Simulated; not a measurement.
# C: geometry relaxation (part 4 of 4)

Continued. System: C (slab, 25 atoms in the cell). Method: DFT PBE+D3(BJ), scalar-relativistic, plane waves, PAW, spin-polarised; cutoff 420 eV, 6×6×1 k-mesh, Gaussian smearing of 0.05 eV, collinear spins. The structure derives from an entry of the Crystallography Open Database. The input holds or restrains some coordinates. It belongs to a series of runs on one base structure; here: C put at a top C site.

## Trajectory as extended XYZ, continued
```
25
Lattice="4.9301 0.0000 0.0000 -2.4650 4.2696 0.0000 0.0000 0.0000 25.6987" Properties=species:S:1:pos:R:3:forces:R:3 step=3 energy=-6269.59553
C     2.4651    2.8464    8.5000   -0.0001  -0.0001   0.0272
C     3.6976    0.7116    8.5000    0.0000   0.0000   0.0273
C     0.0000    2.8464    8.5000    0.0001  -0.0001   0.0272
C     1.2325    0.7116    8.5000    0.0000   0.0002   0.0272
C     2.4651    1.4232    8.5016   -0.0001   0.0001  -0.0056
C     1.2325    3.5580    8.5016    0.0000  -0.0001  -0.0056
C     0.0000    1.4232    8.5016    0.0001   0.0001  -0.0056
C    -1.2325    3.5580    8.5016    0.0000   0.0000  -0.0050
C    -1.2325    3.5580   11.9474    0.0000   0.0000  -0.0359
C     0.0001    1.4233   11.9464   -0.0021  -0.0012  -0.0351
C     1.2325    3.5578   11.9464    0.0000   0.0025  -0.0351
C     2.4649    1.4233   11.9464    0.0021  -0.0012  -0.0351
C    -1.2325    2.1348   11.9475    0.0000  -0.0020  -0.0242
C     0.0000    0.0000   11.9475   -0.0017   0.0010  -0.0242
C     1.2325    2.1348   11.9462    0.0000   0.0000  -0.0232
C     2.4650    0.0000   11.9475    0.0017   0.0010  -0.0242
C     2.4434   -0.0125   15.2354    0.2212   0.1277  -0.0289
C     1.2325    2.1348   15.2100    0.0000   0.0000   0.1706
C     0.0217   -0.0125   15.2354   -0.2212   0.1277  -0.0289
C    -1.2325    2.1598   15.2354    0.0000  -0.2555  -0.0289
C     0.0048    2.8437   15.2408   -0.0136   0.0078  -0.0230
C     1.2325    0.7171   15.2408    0.0000  -0.0157  -0.0230
C     2.4603    2.8437   15.2408    0.0136   0.0078  -0.0230
C     3.6976    0.7116   15.2278    0.0000   0.0000   0.1521
C     3.6976    0.7116   16.7644    0.0000   0.0000  -0.0168
25
Lattice="4.9301 0.0000 0.0000 -2.4650 4.2696 0.0000 0.0000 0.0000 25.6987" Properties=species:S:1:pos:R:3:forces:R:3 step=4 energy=-6269.60858
C     2.4651    2.8464    8.5000   -0.0002  -0.0001   0.0146
C     3.6976    0.7116    8.5000    0.0000   0.0000   0.0148
C     0.0000    2.8464    8.5000    0.0002  -0.0001   0.0146
C     1.2325    0.7116    8.5000    0.0000   0.0003   0.0146
C     2.4651    1.4232    8.5016   -0.0001   0.0001  -0.0143
C     1.2325    3.5580    8.5016    0.0000  -0.0001  -0.0143
C     0.0000    1.4232    8.5016    0.0001   0.0001  -0.0143
C    -1.2325    3.5580    8.5016    0.0000   0.0000  -0.0136
C    -1.2325    3.5580   11.8714    0.0000   0.0000  -0.0029
C     0.0001    1.4233   11.8706   -0.0007  -0.0004  -0.0012
C     1.2325    3.5579   11.8706    0.0000   0.0008  -0.0012
C     2.4649    1.4233   11.8706    0.0007  -0.0004  -0.0012
C    -1.2325    2.1348   11.8718    0.0000  -0.0004   0.0024
C     0.0000    0.0000   11.8718   -0.0004   0.0002   0.0024
C     1.2325    2.1348   11.8707    0.0000   0.0000   0.0049
C     2.4650    0.0000   11.8718    0.0004   0.0002   0.0024
C     2.4462   -0.0109   15.2686    0.0027   0.0016  -0.0416
C     1.2325    2.1348   15.2497    0.0000   0.0000   0.0612
C     0.0188   -0.0109   15.2686   -0.0027   0.0016  -0.0416
C    -1.2325    2.1565   15.2686    0.0000  -0.0031  -0.0416
C     0.0044    2.8439   15.2739    0.0093  -0.0054  -0.0179
C     1.2325    0.7167   15.2739    0.0000   0.0107  -0.0179
C     2.4607    2.8439   15.2739   -0.0093  -0.0054  -0.0179
C     3.6976    0.7116   15.2637    0.0000   0.0000   0.0866
C     3.6976    0.7116   16.7982    0.0000   0.0000   0.0227
25
Lattice="4.9301 0.0000 0.0000 -2.4650 4.2696 0.0000 0.0000 0.0000 25.6987" Properties=species:S:1:pos:R:3:forces:R:3 step=5 energy=-6269.60903
C     2.4651    2.8464    8.5000   -0.0002  -0.0001   0.0146
C     3.6976    0.7116    8.5000    0.0000   0.0000   0.0148
C     0.0000    2.8464    8.5000    0.0002  -0.0001   0.0146
C     1.2325    0.7116    8.5000    0.0000   0.0002   0.0146
C     2.4651    1.4232    8.5016   -0.0001   0.0001  -0.0143
C     1.2325    3.5580    8.5016    0.0000  -0.0001  -0.0143
C     0.0000    1.4232    8.5016    0.0001   0.0001  -0.0143
C    -1.2325    3.5580    8.5016    0.0000   0.0000  -0.0136
C    -1.2325    3.5580   11.8711    0.0000   0.0000  -0.0012
C     0.0001    1.4233   11.8704   -0.0001  -0.0001  -0.0002
C     1.2325    3.5579   11.8704    0.0000   0.0001  -0.0002
C     2.4649    1.4233   11.8704    0.0001  -0.0001  -0.0002
C    -1.2325    2.1348   11.8716    0.0000   0.0002   0.0006
C     0.0000    0.0000   11.8716    0.0001  -0.0001   0.0006
C     1.2325    2.1348   11.8707    0.0000   0.0000   0.0017
C     2.4650    0.0000   11.8716   -0.0001  -0.0001   0.0006
C     2.4465   -0.0107   15.2640   -0.0207  -0.0120  -0.0383
C     1.2325    2.1348   15.2485    0.0000   0.0000   0.0223
C     0.0186   -0.0107   15.2640    0.0207  -0.0120  -0.0383
C    -1.2325    2.1562   15.2640    0.0000   0.0240  -0.0383
C     0.0043    2.8439   15.2694    0.0062  -0.0036  -0.0050
C     1.2325    0.7166   15.2694    0.0000   0.0071  -0.0050
C     2.4607    2.8439   15.2694   -0.0062  -0.0036  -0.0050
C     3.6976    0.7116   15.2619    0.0000   0.0000   0.0829
C     3.6976    0.7116   16.7962    0.0000   0.0000   0.0208
25
Lattice="4.9301 0.0000 0.0000 -2.4650 4.2696 0.0000 0.0000 0.0000 25.6987" Properties=species:S:1:pos:R:3:forces:R:3 step=6 energy=-6269.61064
C     2.4651    2.8464    8.5000   -0.0002  -0.0001   0.0142
C     3.6976    0.7116    8.5000    0.0000   0.0000   0.0146
C     0.0000    2.8464    8.5000    0.0002  -0.0001   0.0142
C     1.2325    0.7116    8.5000    0.0000   0.0002   0.0142
C     2.4651    1.4232    8.5016   -0.0001   0.0001  -0.0145
C     1.2325    3.5580    8.5016    0.0000  -0.0002  -0.0145
C     0.0000    1.4232    8.5016    0.0001   0.0001  -0.0145
C    -1.2325    3.5580    8.5016    0.0000   0.0000  -0.0139
C    -1.2325    3.5580   11.8683    0.0000   0.0000   0.0111
C     0.0002    1.4233   11.8691   -0.0050  -0.0029  -0.0063
C     1.2325    3.5578   11.8691    0.0000   0.0058  -0.0063
C     2.4649    1.4233   11.8691    0.0050  -0.0029  -0.0063
C    -1.2325    2.1349   11.8701    0.0000  -0.0037  -0.0021
C     0.0001    0.0000   11.8701   -0.0032   0.0018  -0.0021
C     1.2325    2.1348   11.8691    0.0000   0.0000   0.0072
C     2.4650    0.0000   11.8701    0.0032   0.0018  -0.0021
C     2.4436   -0.0124   15.2504    0.0028   0.0016   0.0273
C     1.2325    2.1348   15.2488    0.0000   0.0000  -0.0295
C     0.0215   -0.0124   15.2504   -0.0028   0.0016   0.0273
C    -1.2325    2.1596   15.2504    0.0000  -0.0032   0.0273
C     0.0035    2.8444   15.2589   -0.0597   0.0345  -0.0010
C     1.2325    0.7156   15.2589    0.0000  -0.0690  -0.0010
C     2.4616    2.8444   15.2589    0.0597   0.0345  -0.0010
C     3.6976    0.7116   15.3243    0.0000   0.0000  -0.1818
C     3.6976    0.7116   16.8374    0.0000   0.0000   0.1391
25
Lattice="4.9301 0.0000 0.0000 -2.4650 4.2696 0.0000 0.0000 0.0000 25.6987" Properties=species:S:1:pos:R:3:forces:R:3 step=7 energy=-6269.61201
C     2.4651    2.8464    8.5000   -0.0002  -0.0001   0.0144
C     3.6976    0.7116    8.5000    0.0000   0.0000   0.0146
C     0.0000    2.8464    8.5000    0.0002  -0.0001   0.0144
C     1.2325    0.7116    8.5000    0.0000   0.0003   0.0144
C     2.4651    1.4232    8.5016   -0.0002   0.0001  -0.0144
C     1.2325    3.5580    8.5016    0.0000  -0.0002  -0.0144
C     0.0000    1.4232    8.5016    0.0002   0.0001  -0.0144
C    -1.2325    3.5580    8.5016    0.0000   0.0000  -0.0138
C    -1.2325    3.5580   11.8703    0.0000   0.0000  -0.0042
C     0.0001    1.4232   11.8693    0.0010   0.0006   0.0033
C     1.2325    3.5579   11.8693    0.0000  -0.0011   0.0033
C     2.4650    1.4232   11.8693   -0.0010   0.0006   0.0033
C    -1.2325    2.1348   11.8708    0.0000   0.0027  -0.0025
C     0.0000    0.0000   11.8708    0.0023  -0.0013  -0.0025
C     1.2325    2.1348   11.8699    0.0000   0.0000  -0.0028
C     2.4651    0.0000   11.8708   -0.0023  -0.0013  -0.0025
C     2.4447   -0.0117   15.2550    0.0004   0.0002  -0.0006
C     1.2325    2.1348   15.2472    0.0000   0.0000  -0.0141
C     0.0203   -0.0117   15.2550   -0.0004   0.0002  -0.0006
C    -1.2325    2.1583   15.2550    0.0000  -0.0004  -0.0006
C     0.0031    2.8446   15.2614    0.0161  -0.0093   0.0032
C     1.2325    0.7152   15.2614    0.0000   0.0186   0.0032
C     2.4620    2.8446   15.2614   -0.0161  -0.0093   0.0032
C     3.6976    0.7116   15.3016    0.0000   0.0000   0.0441
C     3.6976    0.7116   16.8304    0.0000   0.0000  -0.0341
25
Lattice="4.9301 0.0000 0.0000 -2.4650 4.2696 0.0000 0.0000 0.0000 25.6987" Properties=species:S:1:pos:R:3:forces:R:3 step=8 energy=-6269.61211
C     2.4651    2.8464    8.5000   -0.0002  -0.0001   0.0142
C     3.6976    0.7116    8.5000    0.0000   0.0000   0.0144
C     0.0000    2.8464    8.5000    0.0002  -0.0001   0.0142
C     1.2325    0.7116    8.5000    0.0000   0.0002   0.0142
C     2.4651    1.4232    8.5016   -0.0001   0.0001  -0.0145
C     1.2325    3.5580    8.5016    0.0000  -0.0001  -0.0145
C     0.0000    1.4232    8.5016    0.0001   0.0001  -0.0145
C    -1.2325    3.5580    8.5016    0.0000   0.0000  -0.0140
C    -1.2325    3.5580   11.8688    0.0000   0.0000  -0.0009
C     0.0001    1.4232   11.8684    0.0003   0.0001  -0.0012
C     1.2325    3.5579   11.8684    0.0000  -0.0003  -0.0012
C     2.4650    1.4232   11.8684   -0.0003   0.0001  -0.0012
C    -1.2325    2.1348   11.8696    0.0000   0.0011   0.0009
C     0.0000    0.0000   11.8696    0.0010  -0.0006   0.0009
C     1.2325    2.1348   11.8688    0.0000   0.0000   0.0008
C     2.4650    0.0000   11.8696   -0.0010  -0.0006   0.0009
C     2.4445   -0.0118   15.2556    0.0002   0.0001   0.0011
C     1.2325    2.1348   15.2472    0.0000   0.0000  -0.0005
C     0.0205   -0.0118   15.2556   -0.0002   0.0001   0.0011
C    -1.2325    2.1585   15.2556    0.0000  -0.0002   0.0011
C     0.0032    2.8445   15.2621   -0.0025   0.0014  -0.0008
C     1.2325    0.7153   15.2621    0.0000  -0.0028  -0.0008
C     2.4618    2.8445   15.2621    0.0025   0.0014  -0.0008
C     3.6976    0.7116   15.3069    0.0000   0.0000   0.0049
C     3.6976    0.7116   16.8329    0.0000   0.0000  -0.0039
```

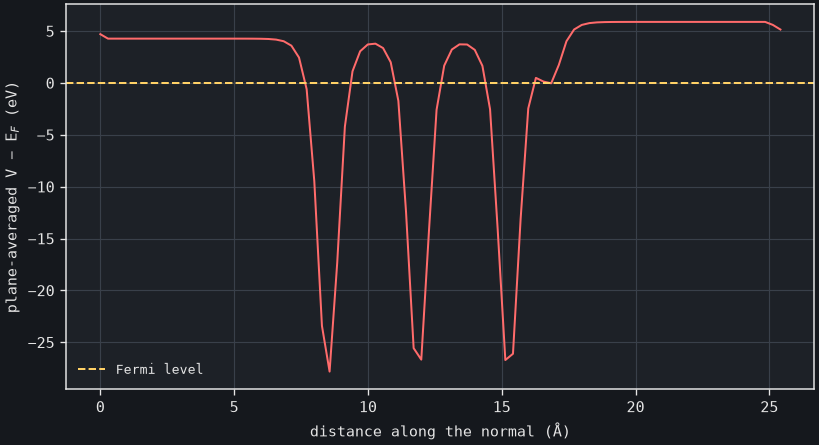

Fig. 1: Plane average of the electrostatic potential energy of an electron across the cell, from the Fermi level. The vacuum level lies 5.88 eV above the Fermi level on the upper side and 4.27 eV on the lower.

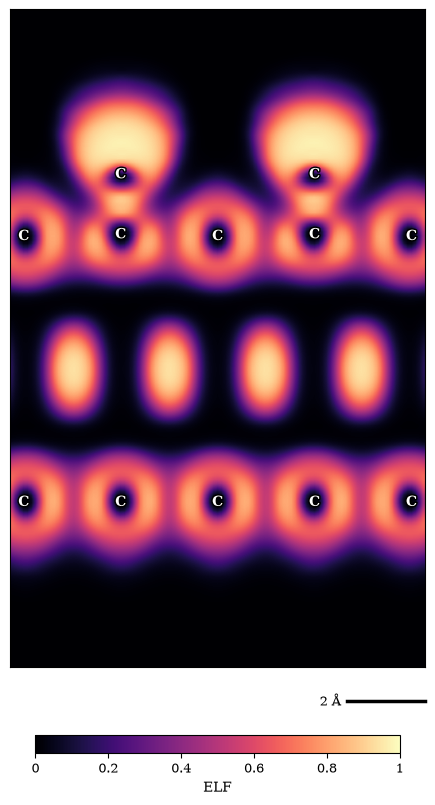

Fig. 2: ELF on the (100) plane of the calculation cell, a cut from vacuum to vacuum. In a PAW calculation such maps are meaningful between the atoms, not at the nuclei.

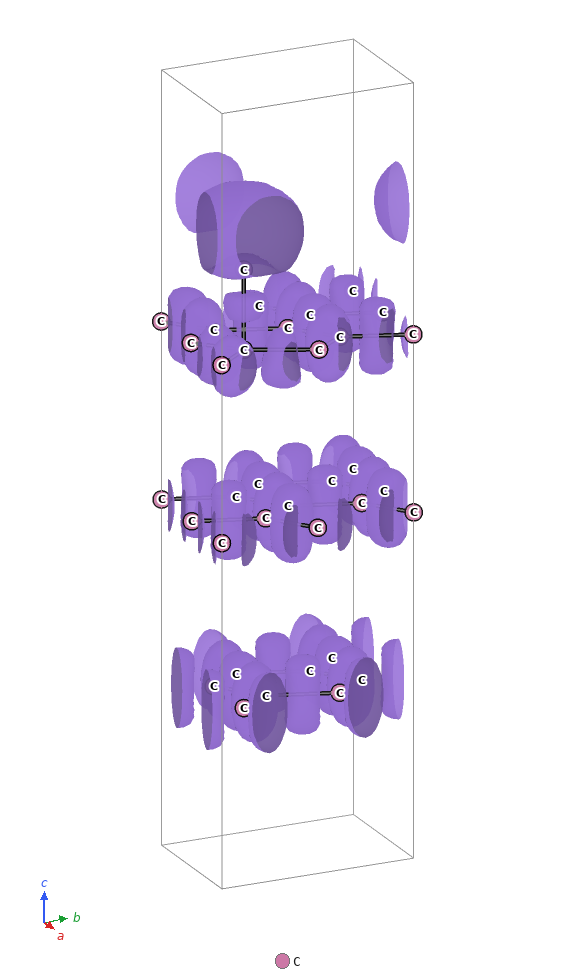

Fig. 3: Isosurface of the electron localisation function at 0.75 (purple), seen slightly off an axis. Core shells and regions of very low density are left out. Sticks mark near contacts.

Timing: the PBE+D3(BJ) relaxation behind this (25 atoms in its input) took 4.5 min of wall time on 4 threads of Arm Neoverse V2, with a peak memory of 1.4 GiB. Launch command: `dft run input.yaml --threads 4 --pin off --max-ram 10240MiB --backend cpu --events-out ev --progress --plain --runs-dir out`. The host was shared with other jobs. The program was a development build.
